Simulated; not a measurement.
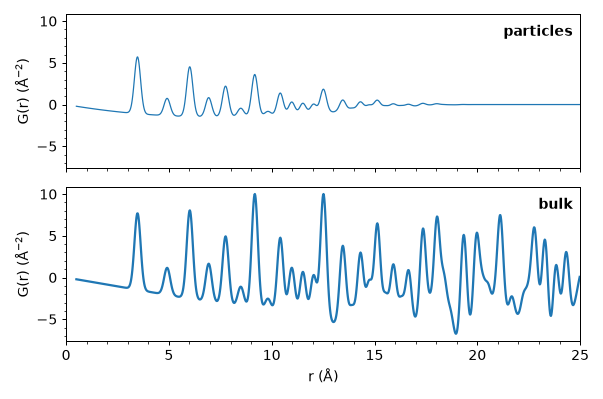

The curve is a calculated X-ray PDF: distances of the static structure, each pair weighted by the product of the atomic numbers (X-ray weights at Q = 0), broadened by Gaussians with σ = 0.15 Å, for spherical particles of Yb with the bulk structure: the bulk G(r) is multiplied by the envelope of a sphere of diameter D, 1 − 3r/2D + r³/2D³, with no surface relaxation. The number density is 0.0338 atoms per Å³. Basis of the simulation: the end point of a relaxation with the program, DFT, LDA (PW92), plane waves (420 eV) with PAW, scalar-relativistic.

Estimate the particle diameter.

About 20 Å (2.0 nm): the signal is half of the bulk amplitude at r ≈ 6.9 Å and vanishes at r = D, fading from view somewhat earlier.

Roughly how many atoms does one particle hold?

About 140 (number density 0.0338 Å⁻³ times πD³/6).

Cost: a run of the calculation behind this took 8.3 s of wall time on 4 threads (processor not recorded). The program was a development build.
